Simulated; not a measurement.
Run report: Ru4S, geometry relaxation (part 2 of 2)

Continued. System: Ru4S (slab, 5 atoms in the cell). Method: DFT PBE, scalar-relativistic, plane waves, PAW, PAW set soft_1, no spin polarisation; cutoff 420 eV, 12×12×1 k-mesh, Gaussian smearing of 0.1 eV. The structure derives from an entry of the Crystallography Open Database. The input holds or restrains some coordinates.

Geometry of the input (Å; fractional positions):
```
2.7198  0.0000  0.0000
-1.3599  2.3554  0.0000
0.0000  0.0000  21.8663
Ru 0.6667  0.3333  0.1829
Ru 0.3333  0.6667  0.2812
Ru 0.6667  0.3333  0.3791
Ru 0.3333  0.6667  0.4741
S  0.3333  1.0000  0.5709
```

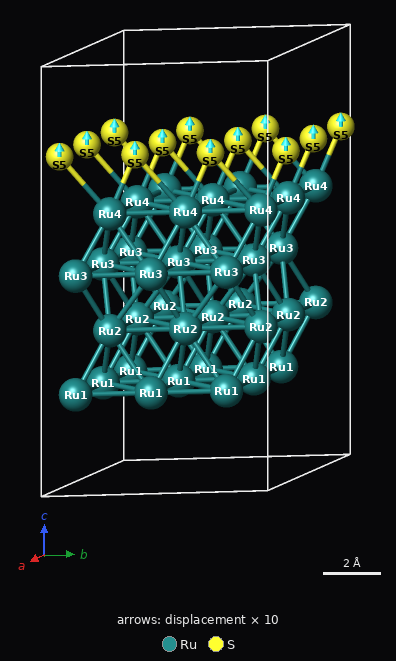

*The starting structure with the displacements as teal arrows, magnified 10 times (ball-and-stick view of the 3 × 3 repeat of the cell, with the vacuum cut short, seen slightly off an axis).*

After 3 geometry steps the energy has fallen by 8.0 meV per cell of the calculation. Largest force component left free by the constraints: 0.31 eV/Å at the start, 0.0072 eV/Å at the end. S5 moves most: 0.051 Å. Ru stays in place. The lattice vectors keep their values. Distances before and after: Ru4–S5 2.302 → 2.349 Å. (Atoms are counted from 1 in the order of the input.)

```
WARN: The output density's exchange-correlation potential varies sharply where the density is thin. Do not read a vacuum level from v_tot or v_xc, or from such a field of the output density. On a cell that repeats whose density bears no net charge and no dipole along the vacuum's axis use v_es (v_loc + v_h of the components); under efield.dipole_correction with no amplitude use v_es + v_field, which holds any external_charges[].barrier, or the levels of the report's work_function block, which leave it out; under a non-zero efield.amplitude the vacuum is tilted and has no level; on a cell that repeats and bears such a dipole with no correction it is tilted too, and efield.dipole_correction with no amplitude gives each side of its ramp a level where efield: is served; in a cell that repeats whose density bears a net charge (total_charge, or a fill off its count) it is curved and has none; of a slab under crystal.periodic whose density bears no net charge use v_es, which has a level on each side, short of where the two are joined; of another it falls or rises all the way out and has none; of a slab beside external_charges read slab_vacuum_level instead, which it has where they leave it neutral. The grid or the basis barely resolves most such structure, and the values can differ between equally converged runs; as a rule a tighter scf.convergence.dr2_threshold does not remove it. Where the density itself ripples (under the LDA too) a higher basis.ecutwfc lessens it. The files hold the spikes' plane waves up to the density's cutoff. Files: v_tot_of_output_density and the like, and their columns of v_z.tsv (output.write_potential); v_xc_of_output_density and the like, and their columns of v_comp_z.tsv (output.write_potential_components). Measured: with its Gaussian average of σ = 0.25 Å subtracted twice, the exchange-correlation potential is over 0.1 eV at 75 of the grid points where the equally averaged density (valence and model cores) is under 1e-3 e/Å³, and 0.225 eV at the most among them, at an averaged density of 7.2e-8 e/Å³. The input density's (outcome.potential() and, of a run that writes arrays, v_tot and v_xc) is over 0.1 eV, so measured, at 11 points of its own thin density, 0.125 eV at the most. See output.write_potential in the manual, Limitations
SCF converged after 3 iterations
Free energy (F): -24415.031885 eV
Harris-Foulkes:  -24415.031885 eV  (|F-HF|=1.64e-8)
Internal energy: -24415.007482 eV  (E = F + TS)
E sigma→0 (E₀):  -24415.019684 eV
Entropy (-TS):   -0.024402 eV (-4.880 meV/atom)
Fermi energy:    7.632936 eV
Dipole field:    D = 0.006307 V/Å  (p = 0.004882 e·Å, saw-weighted, corrected)
Work function:   Φ+ = 4.9126 eV   Φ− = 5.0505 eV
Levels:          The Fermi level and band energies are counted from a zero that moves with the ramp; work functions are not
--- Per-component energies (eV) ---
  E_band       = -1215.172652
  E_kinetic    = 1941.382797
  E_local      = -86364.430547  (includes V_loc(G=0)·N_el)
  E_nonlocal   = 1688.288063
  E_hartree    = 41806.496107
  E_xc         = -765.808724
  E_vxc        = -938.511594  (∫ρ·V_xc dr)
  E_paw        = -14615.353460  (= ΣΔE_a)
  E_vpaw       = -1155.152358  (= ΣTr[D̂ρ^β])
  E_aug_tail   = 0.002551  (compensation charges beyond the density's cutoff)
  E_efield     = 0.000015  (sawtooth field / dipole correction)
  E_vefield    = 0.257495  (∫n·V_field dr)
  E_ewald      = 31894.415715
  E_smearing   = -0.024402  (= −TS)
  E_closure    = -0.000000  (closes the sum)
  Σ components = -24415.031885   (vs F -24415.031885, Δ=0.00e0)
--- Forces (eV/Å), atoms counted from 1 ---
  atom   1  Ru    -0.01187569    -0.01233054     0.59579298
  atom   2  Ru     0.04143610     0.05600474    -0.61278872
  atom   3  Ru     0.10453079    -0.24170820    -0.38087871
  atom   4  Ru    -0.09925297     0.31095504     0.39066011
  atom   5  S     -0.03484059    -0.11291656     0.00722567
  max |Σ_I F_I| component: 1.13e-5 eV/Å
--- Band table (eV; the first three rows and the last of 74) ---
  k-point 0: bands = ["-65.5406", "-65.4433", "-65.2399", "-64.9817", "-35.9091", "-35.5196", "-35.1196", "-35.1093", "-35.0654", "-35.0331", "-35.0223", "-34.8570", "-34.8199", "-34.7924", "-34.5763", "-34.5706", "-8.3009", "0.0870", "1.0376", "1.5256", "2.0820", "2.6969", "4.8345", "4.8409", "4.9446", "4.9559", "5.1369", "5.2329", "5.4116", "5.4322", "5.7359", "5.7376", "6.5745", "6.7088", "6.7480", "7.6269", "7.6968", "8.4272", "8.4435", "8.4890", "8.7635", "8.7754"]
  k-point 1: bands = ["-65.5320", "-65.4373", "-65.2343", "-64.9754", "-35.8916", "-35.5209", "-35.1600", "-35.1327", "-35.1214", "-35.0390", "-35.0165", "-34.8921", "-34.8222", "-34.8075", "-34.6193", "-34.5836", "-8.1488", "0.3272", "1.2473", "1.7335", "2.3044", "2.7944", "4.6140", "4.7187", "4.8638", "5.0133", "5.0991", "5.2420", "5.4408", "5.5652", "5.5983", "5.8863", "6.2417", "6.6368", "6.6861", "7.3790", "7.6189", "7.8042", "8.4524", "8.8165", "8.8530", "9.9356"]
  k-point 2: bands = ["-65.5085", "-65.4209", "-65.2190", "-64.9582", "-35.8438", "-35.5405", "-35.2816", "-35.2421", "-35.1621", "-35.0716", "-35.0528", "-34.9646", "-34.8451", "-34.8287", "-34.7354", "-34.6134", "-7.6993", "0.9718", "1.7648", "2.2249", "2.7630", "3.0699", "4.1679", "4.2542", "4.4191", "4.9041", "5.1075", "5.3937", "5.4722", "5.5185", "5.8583", "6.0237", "6.2429", "6.3462", "6.7949", "6.9279", "7.4867", "7.9113", "8.3205", "8.6408", "8.9750", "9.5974"]
  k-point 73: bands = ["-65.4036", "-65.3605", "-65.1564", "-64.8870", "-35.9097", "-35.8542", "-35.6393", "-35.5054", "-35.3206", "-35.2953", "-35.1881", "-35.1399", "-35.0943", "-34.9523", "-34.8333", "-34.7317", "-4.5893", "0.2346", "1.6645", "1.6797", "1.8967", "2.5369", "2.8487", "3.2489", "3.7183", "4.6266", "4.9214", "5.5518", "6.0334", "6.5939", "6.7276", "7.5273", "8.3487", "8.4293", "9.0090", "9.0279", "9.0488", "9.2366", "9.4219", "9.6614", "10.5302", "11.2038"]
--- Relaxed structure (4 steps of the walk, 4 accepted, 0 SCFs on fresh bases) ---
  F+E_penalty+E_count = -24415.03188469 eV   max|allowed force component| = 7.226e-3 eV/Å
  atoms:
    - { symbol: Ru, position: [0.6666666666999999, 0.3333333333, 0.18292957139999996] }
    - { symbol: Ru, position: [0.3333333332999999, 0.6666666666999999, 0.2811778374] }
    - { symbol: Ru, position: [0.6666666666999999, 0.3333333333, 0.3790816285] }
    - { symbol: Ru, position: [0.3333333332999999, 0.6666666666999999, 0.4740774823] }
    - { symbol: S, position: [0.3333333333, 1.0, 0.5731952443743475] }
```

Trajectory as extended XYZ (Å, eV, eV/Å), 4 frames, from step=1 to step=4
```
5
Lattice="2.7198 0.0000 0.0000 -1.3599 2.3554 0.0000 0.0000 0.0000 21.8663" Properties=species:S:1:pos:R:3:forces:R:3 step=1 energy=-24415.02388
Ru    1.3599    0.7851    4.0000   -0.0111  -0.0124   0.6220
Ru    0.0000    1.5703    6.1483    0.0408   0.0558  -0.6537
Ru    1.3599    0.7851    8.2891    0.1249  -0.2380  -0.4782
Ru    0.0000    1.5703   10.3663   -0.0276   0.1606   0.1952
S    -0.4533    2.3554   12.4824   -0.1271   0.0341   0.3148
5
Lattice="2.7198 0.0000 0.0000 -1.3599 2.3554 0.0000 0.0000 0.0000 21.8663" Properties=species:S:1:pos:R:3:forces:R:3 step=2 energy=-24415.02984
Ru    1.3599    0.7851    4.0000   -0.0118  -0.0126   0.6077
Ru    0.0000    1.5703    6.1483    0.0414   0.0562  -0.6320
Ru    1.3599    0.7851    8.2891    0.1146  -0.2408  -0.4286
Ru    0.0000    1.5703   10.3663   -0.0661   0.2418   0.2988
S    -0.4533    2.3554   12.5080   -0.0782  -0.0445   0.1545
5
Lattice="2.7198 0.0000 0.0000 -1.3599 2.3554 0.0000 0.0000 0.0000 21.8663" Properties=species:S:1:pos:R:3:forces:R:3 step=3 energy=-24415.03188
Ru    1.3599    0.7851    4.0000   -0.0119  -0.0123   0.5959
Ru    0.0000    1.5703    6.1483    0.0414   0.0560  -0.6128
Ru    1.3599    0.7851    8.2891    0.1045  -0.2417  -0.3809
Ru    0.0000    1.5703   10.3663   -0.0992   0.3110   0.3906
S    -0.4533    2.3554   12.5337   -0.0348  -0.1129   0.0071
5
Lattice="2.7198 0.0000 0.0000 -1.3599 2.3554 0.0000 0.0000 0.0000 21.8663" Properties=species:S:1:pos:R:3:forces:R:3 step=4 energy=-24415.03189
Ru    1.3599    0.7851    4.0000   -0.0119  -0.0123   0.5958
Ru    0.0000    1.5703    6.1483    0.0414   0.0560  -0.6128
Ru    1.3599    0.7851    8.2891    0.1045  -0.2417  -0.3809
Ru    0.0000    1.5703   10.3663   -0.0993   0.3110   0.3907
S    -0.4533    2.3554   12.5337   -0.0348  -0.1129   0.0072
```

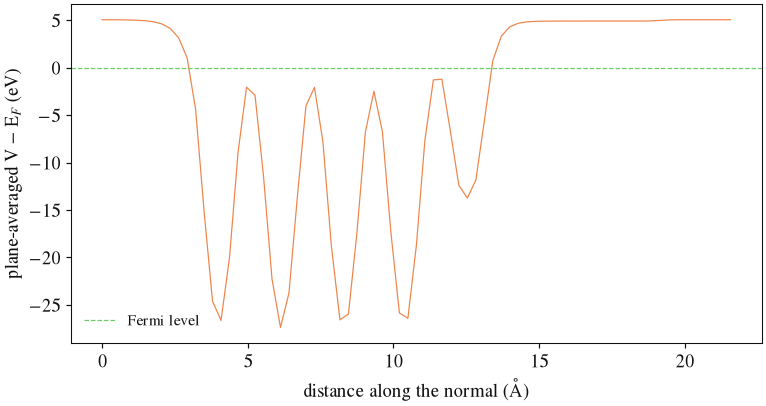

*Plane average of the electrostatic potential energy of an electron across the cell, from the Fermi level.*

The vacuum level lies 4.91 eV above the Fermi level on the upper side and 5.05 eV on the lower.

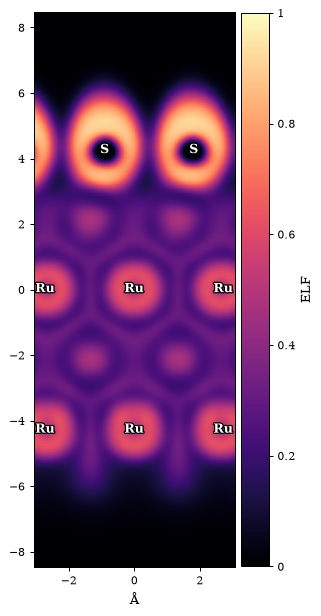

*ELF on the (11̄0) plane of the calculation cell, a cut from vacuum to vacuum.*

The section cuts through Ru and S sites. Ru–Ru (2.72 Å): the ELF is about 0.30 at the midpoint; no localised pair between them. The strong features right at Ru lie inside the PAW spheres (semicore, d or f shells) and say nothing about bonding. In a PAW calculation such maps are meaningful between the atoms, not at the nuclei.

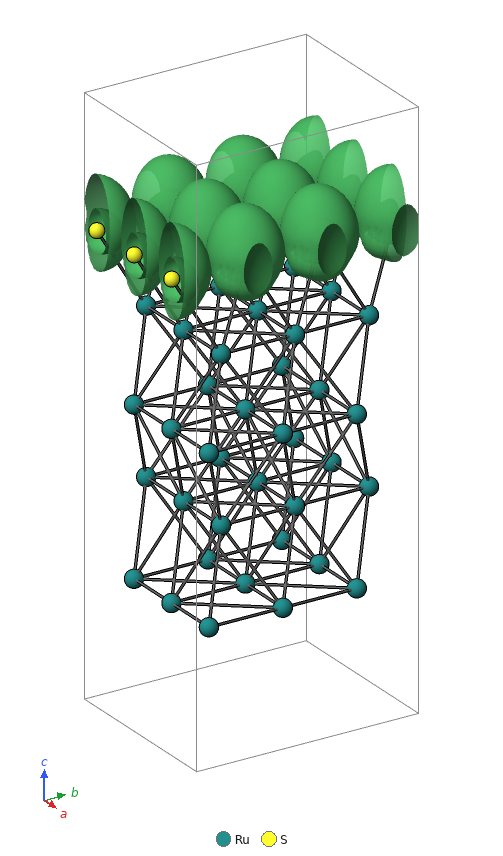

*Isosurface of the ELF at 0.75 (green), seen slightly off an axis. Only the valence region is drawn (cores and ρ < 0.01 e/Å³ removed). Sticks mark near contacts.*

Profiles from the grid: Ru–S (2.35 Å): the ELF is about 0.40 at the midpoint. Ru–Ru (2.60 Å): the ELF is about 0.35 at the midpoint (no shared electron pair).

Time and hardware: the PBE relaxation behind this (5 atoms in its input) took 2.4 min on one thread of Intel Xeon Platinum 8259CL (Skylake/Cascade Lake), with a peak memory of 0.64 GiB. Launch command: `dft run input.yaml --threads 1 --pin off --max-ram 3072MiB --backend cpu --events-out ev --progress --plain --runs-dir out`. The host was shared with other jobs. The program was a development build.
